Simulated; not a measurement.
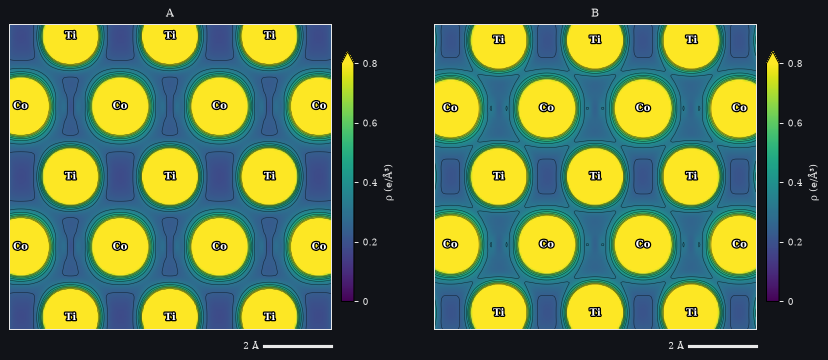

TiCo. The valence electron density of two cells that differ in size, on the (011) plane of each (indices in the axes of the calculation cell), at one length scale and on one colour scale; one has 12.1 and the other 13.3 Å³ an atom.

Level of theory: DFT PBE, scalar-relativistic, plane waves, PAW.

Core electrons are frozen (PAW), and the valence fields are smoothed inside the atomic spheres.

Which panel shows the smaller cell, and what does the compression change?

Answer. Panel B is the smaller cell, by 9 % in volume. From the larger cell to the smaller, the shortest Ti–Co contact goes from 2.59 to 2.51 Å, and the density at its midpoint from 0.29 to 0.33 e/Å³; the pressure goes from 0.0 to 18 GPa; the largest moment (Co) goes from 1.0 to 0.7 μB.

Timing: of two timed runs behind this (inputs of 2 atoms), the shorter needed 22 s of wall time and the longer 48 s, on one thread of Arm Neoverse N1. Of these: PBE single point, 22 s. The hosts were shared, and the program was a development build.
